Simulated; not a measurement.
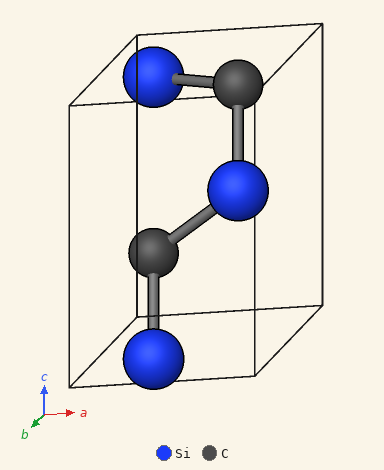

View from a general direction, drawn as a ball-and-stick model. Atoms at the boundary of the conventional unit cell (the box) are drawn once for each face, edge or corner they touch.

Question: Which compound is drawn?

Answer: SiC. The cell holds 2 Si, 2 C, counting shared atoms by their share.

Question: Which of the Bravais lattices applies?

Answer: Primitive hexagonal.

Question: Which of the 230 space groups is it?

Answer: P6_3mc (No. 186), with Si on 2b and C on 2b.

Question: What structure family is shown?

Answer: Wurtzite.

Question: How do the bonded atoms link up through the crystal?

Answer: The bonds build a three-dimensional framework.

Provenance: a structure as deposited in the Crystallography Open Database. Earlier steps of the study may have refined or changed the cell and positions. The program was used for an electronic-structure calculation on it.

The PBE phonon run behind this took 10 min on one thread of Intel Xeon Platinum 8259CL (Skylake/Cascade Lake), with a peak memory of 1.7 GiB. The host was shared with other jobs. The program was a development build.
